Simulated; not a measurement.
System: C, space group P6_3/mmc (No. 194).

Starting cell:
```yaml
crystal:
  lattice:
    - [2.50319, 0.00000, 0.00000]
    - [-1.25160, 2.16783, 0.00000]
    - [0.00000, 0.00000, 8.33777]
  atoms:
    - { symbol: C, position: [0.33333, 0.66667, 0.03137] }
    - { symbol: C, position: [0.33333, 0.66667, 0.53137] }
    - { symbol: C, position: [0.66667, 0.33333, 0.28137] }
    - { symbol: C, position: [0.66667, 0.33333, 0.78137] }
    - { symbol: C, position: [0.33333, 0.66667, 0.21863] }
    - { symbol: C, position: [0.33333, 0.66667, 0.71863] }
    - { symbol: C, position: [0.66667, 0.33333, 0.46863] }
    - { symbol: C, position: [0.66667, 0.33333, 0.96863] }
```

Displacement pattern for amplitude 1 (x, y, z for each atom, in the order of the cell):
```tsv
atom	x	y	z
C1	0.00	0.00	-0.93
C2	0.00	0.00	0.93
C3	0.00	0.00	0.36
C4	0.00	0.00	-0.36
C5	0.00	0.00	0.00
C6	0.00	0.00	0.00
C7	0.00	0.00	1.00
C8	0.00	0.00	-1.00
```

How it was computed, with an electronic-structure code: a normal mode of the cell frozen into a crystal at growing amplitude, by plane-wave density functional theory with PAW datasets, free energies less that of the undisturbed cell, pressure positive in compression; scalar-relativistic. Level: r2SCAN, no spin polarisation.

```tsv
setting	value
wave cutoff	500 eV
k mesh	12×12×4
occupations	Gaussian
smearing width	0.05 eV
k shift	(0, 0, 0) (mesh steps)
start	relaxed
```

The points at mode amplitude −0.09, −0.03, 0.06 and 0.12 follow from computed ones by symmetry.

Describe the result: the energy change, force along the mode, pressure and gap on the k mesh against mode amplitude. The mode amplitude takes the values −0.120, −0.090, −0.060, −0.030, 0.000, 0.015, 0.030, 0.045, 0.060, 0.075, 0.090, 0.105, 0.120 Å.

The energy rises on both sides of the starting structure, which is therefore a minimum along this path. The energy change is 663.8 meV/cell at mode amplitude −0.120 Å and 663.8 meV/cell at 0.120 Å; the lowest computed point is at mode amplitude 0.000 Å (0.0 meV/cell), and no other minimum shows. The force along the mode falls from 11.3 eV/Å at mode amplitude −0.120 Å to −11.3 eV/Å at 0.120 Å, and changes sign near 0.000 Å. The pressure goes from 4.409 GPa at mode amplitude −0.120 Å to 4.409 GPa at 0.120 Å, not monotonically, with a low of 0.005 GPa at 0.000 Å. The gap on the k mesh stays open and runs from 3.563 eV at mode amplitude −0.120 Å to 3.563 eV at 0.120 Å, with its largest value, 3.596 eV, at 0.000 Å.

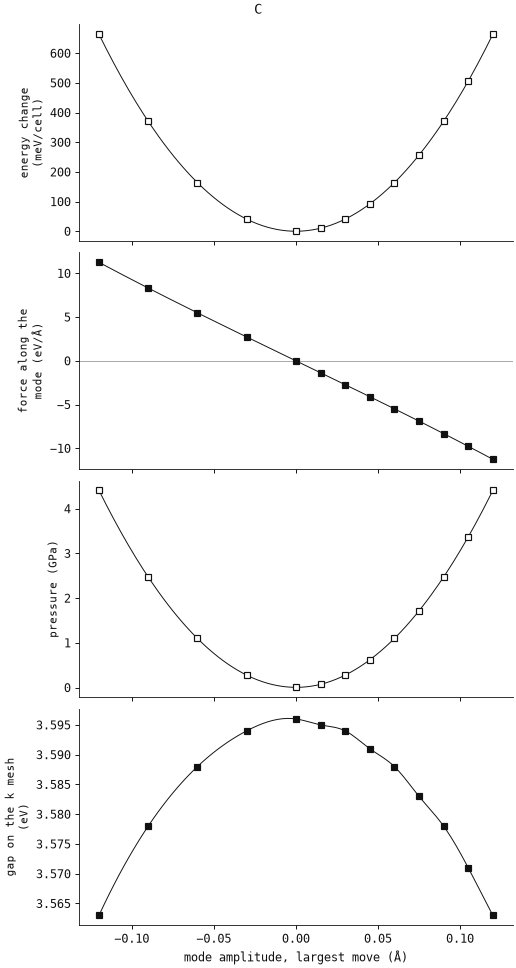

Run times: 9 of the runs behind this (r2SCAN single point; inputs of 8 atoms) took 5.2 to 12 s of wall time each (median 9 s), on 2 threads of Arm Neoverse V1. Launch command: `dft run input.yaml --threads 2 --pin off --max-ram 5120MiB --backend cpu --events-out ev --progress --plain --runs-dir out`. The hosts were shared with other jobs. The program was a development build.
